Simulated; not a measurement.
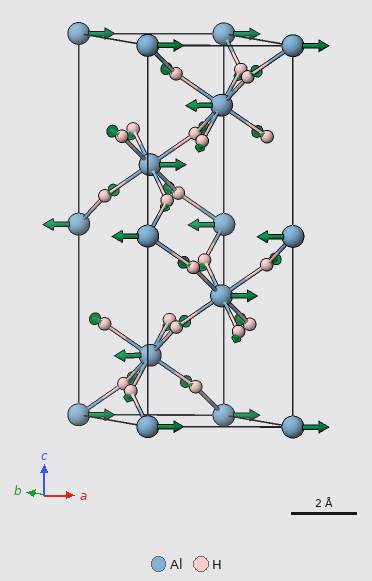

The lowest optical mode of crystalline AlH₃, space group R-3c (No. 167), at the zone centre. Displacements are drawn as green arrows; their common scale and sign are arbitrary. A ball-and-stick model of the conventional cell (3 times the calculation's cell), seen from a free direction. Lengths and directions refer to the drawn axes.

Level of theory: DFT PBE, scalar-relativistic, plane waves, PAW.

Input
```yaml
crystal:
  lattice:
    - [2.2455461427, 1.2964666717, 3.9476788639]
    - [-2.2455461427, 1.2964666717, 3.9476788639]
    - [0.0, -2.5929333382, 3.9476788656]
  atoms:
    - { symbol: Al, position: [0.0, 0.0, 0.0] }
    - { symbol: Al, position: [0.5, 0.5, 0.5] }
    - { symbol: H, position: [0.8752959761, 0.6247040239, 0.25] }
    - { symbol: H, position: [0.25, 0.8752959761, 0.6247040239] }
    - { symbol: H, position: [0.6247040239, 0.25, 0.8752959761] }
    - { symbol: H, position: [0.1247040239, 0.3752959761, 0.75] }
    - { symbol: H, position: [0.75, 0.1247040239, 0.3752959761] }
    - { symbol: H, position: [0.3752959761, 0.75, 0.1247040239] }
basis:
  ecutwfc: 420
kpoints:
  mp_grid: { grid: [6, 6, 6] }
hamiltonian:
  xc: pbe
scf:
  occupations: { method: fixed }
output:
  eigenvalues: true
phonons:
  method: dfpt
  dielectric: true
  rigid_motions: translations
  eigenvectors: true
  qmesh: [2, 2, 2]
  temperatures: { t_max: 1000, t_step: 100 }
  qpath:
    path:
      - [[0.0, 0.0, 0.0], [0.5, 0.5, 0.5], [0.7614302, 0.2385698, 0.5]]
      - [[0.5, -0.2385698, 0.2385698], [0.5, 0.0, 0.0], [0.0, 0.0, 0.0], [0.3692849, -0.3692849, 0.0]]
      - [[0.6307151, 0.0, 0.3692849], [0.5, 0.0, 0.5], [0.0, 0.0, 0.0]]
    npoints: 8
```

Command:
```bash
dft run input.yaml --threads 1 --pin off --max-ram 2560MiB --backend cpu --events-out ev --progress --plain --runs-dir out
```

Frequencies are those without the non-analytic (LO–TO) term.

Question: Is the structure stable against all modes at this point?

Answer: Yes: this softest mode has a real frequency, and so have all others here. That speaks for this wave vector alone: the rest of the zone isn't judged here. This is the E_u mode (doubly degenerate; one member of the set is drawn) at 310 cm⁻¹, the lowest optical level, infrared-active by symmetry. It mainly bends the Al–H bonds; the kinetic energy is shared as Al 92 %, H 8 %. Its infrared intensity is 14 (D/Å)²/amu for the set.

Run time: the PBE phonon run behind this took 3.2 min on one thread of Arm Neoverse V2, with a peak memory of 0.63 GiB. The host was shared with other jobs. The program was a development build.
